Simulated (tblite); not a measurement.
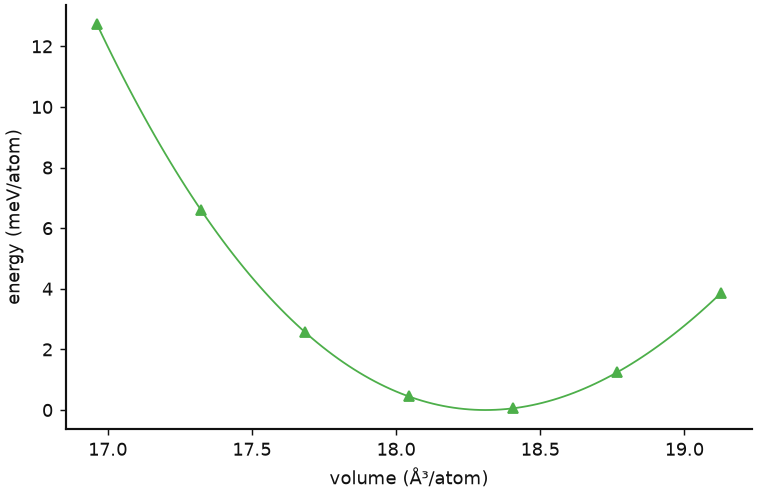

The plot gives the computed energy against volume for Li₂Se, space group Fm-3m (No. 225).

Starting cell:
```
Se Li
1.0
     0.00000    3.00250    3.00250
     3.00250    0.00000    3.00250
     3.00250    3.00250    0.00000
Se Li
1 2
Direct
  0.00000 0.00000 0.00000
  0.75000 0.75000 0.75000
  0.25000 0.25000 0.25000
```

Computed with tblite 0.8.0: tight-binding or semiempirical theory, no spin polarisation; energies at scaled volumes of the given cell, shape and fractions fixed, counted from the fit's minimum, third-order Birch-Murnaghan fit. Level: GFN1-xTB.

- k mesh: 1×1×1
- occupations: Fermi–Dirac
- smearing width: 0.05 eV
- potentials: the method's own minimal valence basis
- program settings: supercell 3,3,3

This calculation gives: equilibrium volume 18.31 Å³/atom and bulk modulus 36.4 GPa.

Now Se is replaced by S on all its sites, which gives Li₂S in the same structure. What happens?

The equilibrium volume falls from 18.31 to 16.08 Å³/atom (−12 %) and the bulk modulus rises from 36.4 to 40.5 GPa (+11 %).

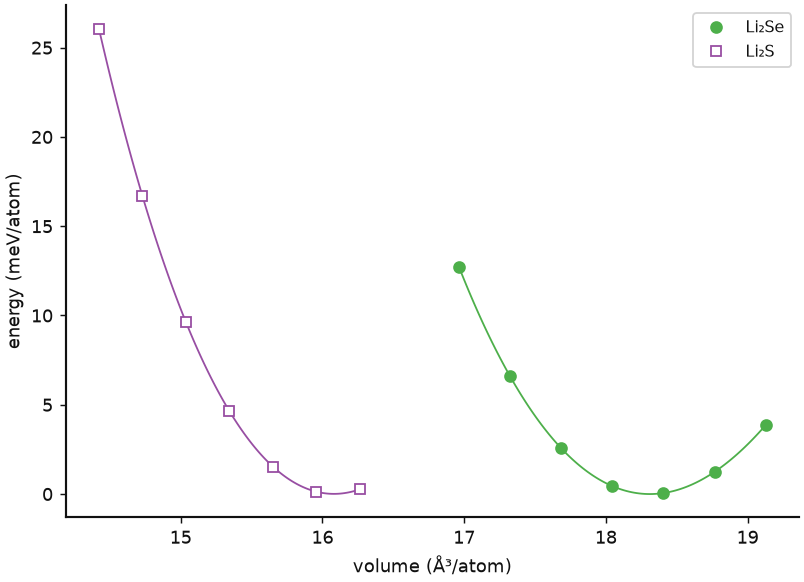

The two results together.

For both, limits of the calculation: gamma point supercell.

V0 and the bulk modulus come from third-order Birch–Murnaghan fits.

Timing: 16 timed runs behind this took 4.5 to 38 s of wall time each (median 5.3 s), on one thread of Arm Neoverse V1. The hosts were shared with other jobs.
